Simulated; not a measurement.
## Run report: Zr$_{8}$O$_{15}$ (charge +1), geometry relaxation (part 3 of 3)

Continued. System: Zr$_{8}$O$_{15}$ (defect cell, 23 atoms in the cell, total charge +1). Method: DFT PBE, scalar-relativistic, plane waves, PAW, spin-polarised; cutoff 420 eV, 2×2×2 k-mesh, Gaussian smearing of 0.02 eV, collinear spins. The structure derives from a Materials Project entry. It belongs to a series of runs on one base structure; here: V_O, charge +1, atoms relaxed at the host's cell.

Geometry of the input (Å; fractional positions):
```
-4.2974  0.0000  -5.2918
5.1896  5.2421  -0.0120
5.1896  -5.2421  -0.0120
Zr 0.2118  0.4456  0.4916
Zr 0.2115  0.9451  0.9891
Zr 0.7123  0.4917  0.9466
Zr 0.7108  0.9888  0.4440
Zr 0.2894  0.0103  0.5551
Zr 0.2903  0.5122  0.0561
Zr 0.7890  0.0543  0.0094
Zr 0.7888  0.5536  0.5079
O  0.1472  0.1940  0.0130
O  0.6395  0.0092  0.6899
O  0.6526  0.5232  0.1970
O  0.9749  0.3890  0.1337
O  0.9797  0.8853  0.6260
O  0.5279  0.3668  0.6142
O  0.5272  0.8687  0.1121
O  0.4751  0.1333  0.8902
O  0.4715  0.6377  0.3908
O  0.0258  0.1112  0.3668
O  0.0272  0.6111  0.8703
O  0.3545  0.4902  0.8067
O  0.3478  0.9774  0.3058
O  0.8531  0.8082  0.9801
O  0.8552  0.3100  0.4811
```

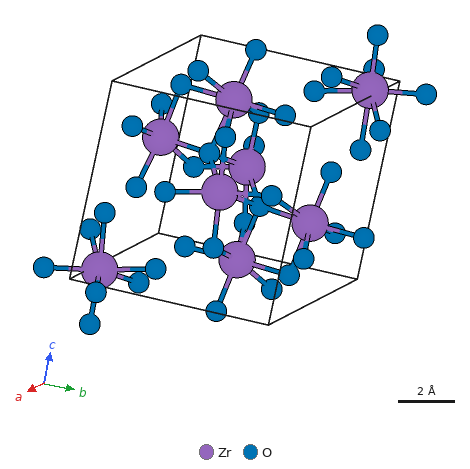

The geometry at step 4 of the log (ball-and-stick view of the cell of the calculation, seen at an oblique angle; bonded neighbours outside the cell are drawn too).

**Output, continued**
```
  k-point 2 ↑: bands = ["-37.8339", "-37.6905", "-37.6763", "-37.6653", "-37.6505", "-37.6425", "-37.6342", "-37.4890", "-16.2349", "-16.2024", "-16.1589", "-16.1335", "-16.1123", "-16.0808", "-16.0406", "-15.9804", "-15.9223", "-15.9041", "-15.8229", "-15.7868", "-15.7584", "-15.7406", "-15.7152", "-15.6867", "-15.6618", "-15.6436", "-15.6288", "-15.6187", "-15.5980", "-15.5835", "-15.5492", "-15.5325", "-7.1948", "-6.9745", "-6.7186", "-6.5897", "-6.5428", "-6.5040", "-6.4207", "-6.3683", "-6.0584", "-5.9796", "-5.9658", "-5.8924", "-5.8008", "-5.7576", "-5.6740", "5.4517", "5.4889", "5.5910", "5.6370", "5.6705", "5.7224", "5.8101", "5.8968", "6.0134", "6.1108", "6.1787", "6.3121", "6.4585", "6.5818", "6.6438", "6.7232", "6.8396", "6.9667", "7.1603", "7.3397", "7.3581", "7.4637", "7.5640", "7.6715", "7.8084", "7.8350", "8.0109", "8.0339", "8.1673", "8.1729", "8.3100", "8.3433", "8.4672", "8.5085", "8.5187", "8.6526", "8.7550", "8.7877", "8.8470", "8.9873", "9.0220", "9.2080", "9.3262", "9.4419", "9.4961", "12.5722", "13.6191", "13.9090", "14.0868", "14.1851", "14.3336", "14.4368", "14.5393", "14.7412", "14.8302", "14.9170", "15.0013", "15.1700", "15.2449", "15.2917", "15.4509", "15.5284", "15.6398", "15.7477", "15.8708", "16.0001", "16.1608", "16.2643", "16.4029"]
  k-point 3 ↓: bands = ["-37.8341", "-37.6942", "-37.6706", "-37.6665", "-37.6503", "-37.6432", "-37.6344", "-37.4889", "-16.2744", "-16.2145", "-16.1915", "-16.1694", "-16.1482", "-16.1200", "-16.0875", "-15.9435", "-15.8526", "-15.8029", "-15.7872", "-15.7837", "-15.7518", "-15.7402", "-15.6984", "-15.6825", "-15.6755", "-15.6496", "-15.6264", "-15.6174", "-15.5988", "-15.5731", "-15.5625", "-15.5193", "-7.3664", "-6.9023", "-6.8271", "-6.7183", "-6.5636", "-6.5031", "-6.4707", "-6.4377", "-5.9507", "-5.8971", "-5.8584", "-5.8190", "-5.7627", "-5.6918", "-5.6567", "5.1414", "5.2504", "5.4584", "5.5774", "5.6245", "5.8256", "5.9515", "6.0281", "6.0741", "6.1283", "6.1632", "6.3014", "6.5172", "6.6055", "6.7342", "6.8214", "6.9553", "7.0166", "7.1614", "7.2643", "7.3561", "7.4460", "7.6142", "7.6433", "7.7624", "7.8290", "7.8961", "7.9917", "8.0563", "8.2088", "8.2835", "8.3593", "8.4121", "8.5154", "8.5948", "8.7112", "8.8151", "8.8934", "8.9239", "9.0557", "9.1247", "9.2064", "9.3000", "9.3616", "9.7069", "12.5319", "13.7722", "13.8907", "13.9751", "14.0707", "14.3393", "14.3808", "14.5313", "14.5922", "14.7428", "14.8692", "15.0252", "15.1239", "15.1885", "15.3360", "15.3727", "15.5251", "15.6310", "15.7858", "15.9206", "15.9559", "16.1126", "16.1606", "16.3082"]
--- Relaxed structure (6 steps of the walk, 6 accepted, 0 SCFs on fresh bases) ---
  F+E_penalty+E_count = -42033.99779674 eV   max|allowed force component| = 1.698e-2 eV/Å
  atoms:
    - { symbol: Zr, position: [0.2069539617038387, 0.435173805175475, 0.48423956187968475] }
    - { symbol: Zr, position: [0.21237447429319106, 0.9477408877636254, 0.9909395430943119] }
    - { symbol: Zr, position: [0.7137796029266646, 0.49513566429251676, 0.9536765793377076] }
    - { symbol: Zr, position: [0.7077102123995892, 0.9860011473454269, 0.44302564385291815] }
    - { symbol: Zr, position: [0.2997285497630402, 0.02597137630537827, 0.5598838737581855] }
    - { symbol: Zr, position: [0.2901117981834091, 0.5141771446938279, 0.052998301818328236] }
    - { symbol: Zr, position: [0.7897632068048014, 0.05542239294565782, 0.009158419983645028] }
    - { symbol: Zr, position: [0.7798938447892992, 0.548373808025719, 0.5155242124107331] }
    - { symbol: O, position: [0.14501952290691233, 0.19573116507384913, 0.008894432605555967] }
    - { symbol: O, position: [0.6288347001642356, -0.0038365815237804135, 0.6871616591798572] }
    - { symbol: O, position: [0.6570661974526665, 0.526601888084155, 0.20022159041473056] }
    - { symbol: O, position: [0.9792415747227085, 0.39423427586218646, 0.13782267675721604] }
    - { symbol: O, position: [0.9894110190734544, 0.8795000627513723, 0.6218901677559052] }
    - { symbol: O, position: [0.5171824609036723, 0.35770170882177793, 0.6062392864584523] }
    - { symbol: O, position: [0.5261913552967437, 0.8690954524323625, 0.11215158996954958] }
    - { symbol: O, position: [0.4801095488532916, 0.13840618972246327, 0.8926060891426091] }
    - { symbol: O, position: [0.473244037377668, 0.634384762952821, 0.393112813761453] }
    - { symbol: O, position: [0.023326121066608387, 0.11148816901022661, 0.3649961069531386] }
    - { symbol: O, position: [0.02210854634294075, 0.6095975601120578, 0.864046762419626] }
    - { symbol: O, position: [0.35665977216610545, 0.4949324550593993, 0.8033958073498509] }
    - { symbol: O, position: [0.34987793772727865, 0.9774235075803303, 0.30818277630757374] }
    - { symbol: O, position: [0.8568815589570005, 0.810385917432899, 0.9824337114081114] }
    - { symbol: O, position: [0.8576228179248825, 0.3132519543802528, 0.48499167228085605] }
--- Löwdin populations: 23 sites ---
  site symbol       q [e]    m [muB]
     0     Zr     10.6267     0.0000
     1     Zr     10.5053     0.0000
     2     Zr     10.5123     0.0000
     3     Zr     10.4914    -0.0000
     4     Zr     10.6040     0.0000
     5     Zr     10.5036     0.0000
     6     Zr     10.5011    -0.0000
     7     Zr     10.6365    -0.0000
     8      O      6.6383     0.0000
     9      O      6.6336     0.0000
    10      O      6.6296    -0.0000
    11      O      6.6878     0.0000
    12      O      6.6813    -0.0000
    13      O      6.6489     0.0000
    14      O      6.6747    -0.0000
    15      O      6.6863     0.0000
    16      O      6.6833    -0.0000
    17      O      6.6557     0.0000
    18      O      6.6852     0.0000
    19      O      6.6386    -0.0000
    20      O      6.6292    -0.0000
    21      O      6.6201    -0.0000
    22      O      6.6347     0.0000
  spilling = 0.004280 (of n_electrons = 185.000000)
```

**File populations.tsv**
```
# site	symbol	l	j	q_up	q_dn
# orbitals = lowdin
# n_electrons = 185.000000
# spilling = 0.004280
0	Zr	0_4S	-	0.978906	0.978906
0	Zr	0_5S	-	0.223274	0.223274
0	Zr	1_4P	-	2.989409	2.989409
0	Zr	2_4D	-	1.121770	1.121770
1	Zr	0_4S	-	0.977550	0.977550
1	Zr	0_5S	-	0.203396	0.203396
1	Zr	1_4P	-	2.989958	2.989958
1	Zr	2_4D	-	1.081751	1.081751
2	Zr	0_4S	-	0.977488	0.977488
2	Zr	0_5S	-	0.203816	0.203816
2	Zr	1_4P	-	2.989791	2.989791
2	Zr	2_4D	-	1.085078	1.085078
3	Zr	0_4S	-	0.977873	0.977873
3	Zr	0_5S	-	0.204084	0.204084
3	Zr	1_4P	-	2.990280	2.990280
3	Zr	2_4D	-	1.073446	1.073446
4	Zr	0_4S	-	0.978318	0.978318
4	Zr	0_5S	-	0.220675	0.220675
4	Zr	1_4P	-	2.989527	2.989527
4	Zr	2_4D	-	1.113487	1.113487
5	Zr	0_4S	-	0.977411	0.977411
5	Zr	0_5S	-	0.203031	0.203031
5	Zr	1_4P	-	2.990204	2.990204
5	Zr	2_4D	-	1.081137	1.081137
6	Zr	0_4S	-	0.977362	0.977362
6	Zr	0_5S	-	0.202638	0.202638
6	Zr	1_4P	-	2.990047	2.990047
6	Zr	2_4D	-	1.080508	1.080508
7	Zr	0_4S	-	0.978196	0.978196
7	Zr	0_5S	-	0.215329	0.215329
7	Zr	1_4P	-	2.988520	2.988520
7	Zr	2_4D	-	1.136206	1.136206
8	O	0_2S	-	0.858345	0.858345
8	O	1_2P	-	2.460780	2.460780
9	O	0_2S	-	0.858448	0.858448
9	O	1_2P	-	2.458370	2.458370
10	O	0_2S	-	0.857715	0.857715
10	O	1_2P	-	2.457066	2.457066
11	O	0_2S	-	0.862656	0.862656
11	O	1_2P	-	2.481252	2.481252
12	O	0_2S	-	0.861802	0.861802
12	O	1_2P	-	2.478861	2.478861
13	O	0_2S	-	0.863826	0.863826
13	O	1_2P	-	2.460616	2.460616
14	O	0_2S	-	0.861030	0.861030
14	O	1_2P	-	2.476342	2.476342
15	O	0_2S	-	0.862303	0.862303
15	O	1_2P	-	2.480840	2.480840
16	O	0_2S	-	0.862265	0.862265
16	O	1_2P	-	2.479369	2.479369
17	O	0_2S	-	0.859490	0.859490
17	O	1_2P	-	2.468373	2.468373
18	O	0_2S	-	0.862271	0.862271
18	O	1_2P	-	2.480319	2.480319
19	O	0_2S	-	0.859621	0.859621
19	O	1_2P	-	2.459691	2.459691
20	O	0_2S	-	0.857999	0.857999
20	O	1_2P	-	2.456613	2.456613
21	O	0_2S	-	0.855483	0.855483
21	O	1_2P	-	2.454567	2.454567
22	O	0_2S	-	0.858991	0.858991
22	O	1_2P	-	2.458352	2.458352
```

**Trajectory as extended XYZ (Å, eV, eV/Å), 4 of the 6 frames kept, from step=1 to step=6**
```
23
Lattice="-4.2974 0.0000 -5.2918 5.1896 5.2421 -0.0120 5.1896 -5.2421 -0.0120" Properties=species:S:1:pos:R:3:forces:R:3 step=1 energy=-42033.62509
Zr    3.9536   -0.2413   -1.1318   -1.5178  -0.6803  -0.1398
Zr    9.1290   -0.2306   -1.1422    0.3307  -0.0193   0.0075
Zr    4.4029   -2.3845   -3.7865   -0.0252   0.0004  -0.2512
Zr    4.3808    2.8557   -3.7785   -0.1579   0.1009   0.2360
Zr    1.6905   -2.8559   -1.5381    0.8695   1.2225  -0.8654
Zr    1.7019    2.3910   -1.5430    0.0651  -0.0660   0.3024
Zr   -3.0605    0.2352   -4.1762    0.0573  -0.1332  -0.2385
Zr    2.1189    0.2394   -4.1870    0.9305  -1.0679   1.3093
O     0.4423    0.9488   -0.7812    0.0406   0.0729  -0.0344
O     0.8798   -3.5685   -3.3927   -0.1122  -0.0291   0.5507
O     0.9329    1.7102   -3.4622    0.0797  -0.1259  -0.4127
O    -1.4767    1.3382   -5.1652    0.3763  -0.0247  -0.1432
O     3.6325    1.3592   -5.2023   -0.8654  -0.2843  -0.3234
O     2.8225   -1.2968   -2.8051   -0.5255   0.3454   0.3971
O     2.8241    3.9665   -2.8017    0.0504  -0.0487  -0.0501
O     3.2697   -3.9677   -2.5264   -0.2439   0.1816   0.1604
O     3.3115    1.2944   -2.5072    0.0769  -0.3122  -0.0211
O     2.3697   -1.3403   -0.1423    0.3091   0.0193  -0.4096
O     7.5708   -1.3589   -0.1619   -0.3045   0.3558   0.0846
O     5.2066   -1.6594   -1.8917   -0.1215   0.4824   0.1926
O     5.1650    3.5207   -1.8558    0.2715  -0.4437  -0.0035
O     5.6145   -0.9014   -4.5356   -0.0897  -0.1093   0.0635
O     0.4302   -0.8965   -4.5351    0.5061   0.5637  -0.4111
23
Lattice="-4.2974 0.0000 -5.2918 5.1896 5.2421 -0.0120 5.1896 -5.2421 -0.0120" Properties=species:S:1:pos:R:3:forces:R:3 step=3 energy=-42033.98332
Zr    3.8894   -0.2560   -1.1139   -0.0869  -0.0625   0.0856
Zr    9.1428   -0.2273   -1.1469    0.0574   0.0341  -0.0035
Zr    4.4317   -2.3930   -3.8024    0.1525  -0.1260   0.0378
Zr    4.3901    2.8502   -3.7593   -0.0092  -0.0134  -0.0028
Zr    1.7442   -2.8083   -1.5764    0.1354   0.0912  -0.1059
Zr    1.6964    2.4140   -1.5550   -0.0437   0.0400   0.0614
Zr   -3.0581    0.2409   -4.1836    0.0017   0.0093   0.0404
Zr    2.1742    0.1887   -4.1375   -0.0182  -0.2195  -0.0467
O     0.4331    0.9884   -0.7710   -0.0042  -0.0321   0.0315
O     0.8307   -3.6501   -3.3051    0.0157   0.0830  -0.0700
O     0.9578    1.7087   -3.5037   -0.2250   0.2075   0.0932
O    -1.4506    1.3460   -5.1897    0.0015   0.0431  -0.0181
O     3.5580    1.3557   -5.2489   -0.0329  -0.0155   0.0278
O     2.7777   -1.3081   -2.7515   -0.0143   0.0454  -0.0119
O     2.8409    3.9672   -2.7990   -0.0130   0.0036  -0.0291
O     3.2854   -3.9521   -2.5537   -0.0126  -0.0122   0.0014
O     3.2981    1.2627   -2.5177    0.0065   0.0026   0.0250
O     2.3731   -1.3191   -0.1327    0.0272  -0.0694  -0.0031
O     7.5473   -1.3300   -0.1444    0.0239  -0.0129   0.0307
O     5.2077   -1.6097   -1.9135    0.0276  -0.0636  -0.0173
O     5.1635    3.4931   -1.8432   -0.0115   0.0523  -0.1042
O     5.6159   -0.9002   -4.5530    0.0041   0.0084  -0.0384
O     0.4631   -0.9042   -4.5476    0.0172   0.0058   0.0169
23
Lattice="-4.2974 0.0000 -5.2918 5.1896 5.2421 -0.0120 5.1896 -5.2421 -0.0120" Properties=species:S:1:pos:R:3:forces:R:3 step=4 energy=-42033.98815
Zr    3.8741   -0.2541   -1.1072    0.0015  -0.0820   0.0513
Zr    9.1504   -0.2304   -1.1411    0.0016   0.0203  -0.0437
Zr    4.4518   -2.4089   -3.7901   -0.0320   0.0207   0.0193
Zr    4.3675    2.8357   -3.7601    0.0395   0.1368  -0.0539
Zr    1.7518   -2.8013   -1.5953    0.0185   0.0602  -0.0195
Zr    1.6952    2.4160   -1.5418   -0.0164  -0.0126   0.0145
Zr   -3.0532    0.2361   -4.1780   -0.0015   0.0390  -0.0525
Zr    2.1636    0.1643   -4.1460    0.0152   0.0330   0.0725
O     0.4497    0.9614   -0.7791   -0.0099   0.0067   0.0016
O     0.8729   -3.5820   -3.3763   -0.0609  -0.0878   0.0752
O     0.9531    1.7138   -3.4842    0.0272   0.0171  -0.0162
O    -1.4459    1.3436   -5.1912   -0.0089   0.0044   0.0174
O     3.5339    1.3475   -5.2531    0.0270  -0.0207  -0.0174
O     2.7804   -1.2985   -2.7445   -0.0041  -0.0139  -0.0287
O     2.8253    3.9654   -2.7900    0.0148  -0.0090   0.0105
O     3.2909   -3.9603   -2.5506   -0.0229   0.0198   0.0111
O     3.3167    1.2701   -2.5177   -0.0404  -0.0135  -0.0207
O     2.3644   -1.3408   -0.1273    0.0555   0.0748   0.0042
O     7.5457   -1.3339   -0.1295    0.0363  -0.0412  -0.0168
O     5.1944   -1.6313   -1.8907    0.0272   0.0195  -0.0046
O     5.1742    3.5166   -1.8717   -0.0433  -0.0983   0.0372
O     5.6177   -0.8981   -4.5428   -0.0266   0.0105  -0.0119
O     0.4378   -0.8732   -4.5414    0.0027  -0.0836  -0.0288
23
Lattice="-4.2974 0.0000 -5.2918 5.1896 5.2421 -0.0120 5.1896 -5.2421 -0.0120" Properties=species:S:1:pos:R:3:forces:R:3 step=6 energy=-42033.99780
Zr    3.8820   -0.2572   -1.1062   -0.0122   0.0049   0.0010
Zr    9.1482   -0.2265   -1.1471   -0.0003  -0.0078   0.0145
Zr    4.4513   -2.4037   -3.7945   -0.0072   0.0080  -0.0028
Zr    4.3747    2.8463   -3.7622    0.0034  -0.0131   0.0025
Zr    1.7523   -2.7988   -1.5931   -0.0026   0.0019   0.0080
Zr    1.6967    2.4175   -1.5420   -0.0013  -0.0107  -0.0065
Zr   -3.0588    0.2425   -4.1800    0.0050   0.0046   0.0001
Zr    2.1696    0.1722   -4.1398   -0.0054   0.0092  -0.0161
O     0.4387    0.9794   -0.7699   -0.0030   0.0050  -0.0003
O     0.8438   -3.6223   -3.3358   -0.0034   0.0014   0.0013
O     0.9482    1.7109   -3.4857    0.0042  -0.0029  -0.0040
O    -1.4471    1.3441   -5.1883   -0.0083   0.0020   0.0013
O     3.5396    1.3504   -5.2537    0.0028  -0.0016   0.0078
O     2.7799   -1.3029   -2.7484    0.0158  -0.0027  -0.0068
O     2.8310    3.9680   -2.7962    0.0003   0.0009   0.0014
O     3.2873   -3.9536   -2.5530   -0.0090   0.0000   0.0025
O     3.2985    1.2648   -2.5166    0.0170   0.0030   0.0052
O     2.3725   -1.3289   -0.1291    0.0048  -0.0094  -0.0077
O     7.5526   -1.3338   -0.1347    0.0061   0.0052  -0.0054
O     5.2050   -1.6170   -1.9029   -0.0011  -0.0040  -0.0079
O     5.1682    3.5082   -1.8669   -0.0033   0.0095  -0.0004
O     5.6216   -0.9019   -4.5559   -0.0044  -0.0015   0.0003
O     0.4570   -0.9003   -4.5479    0.0021  -0.0019   0.0119
```

**Summary**

```csv
quantity,value
outcome,converged
electrons treated,185
free energy,−42033.9978 eV
Fermi energy,12.694 eV
gap on the k-point mesh,none (metallic)
net moment of the cell,0.00 μB
integrated absolute moment,0.00 μB
final volume,288.46 Å³
largest force (length of the vector) at the end,0.019 eV/Å
hardware,"8 threads of Arm Neoverse V1, 24 GiB of memory available, shared host"
wall time,45 s (CPU time 5.7 min)
peak memory,1.5 GiB
```

The program warns: starting moments were lost or changed. The k-point mesh may be coarse for a cell of this size, so the results may not be converged.
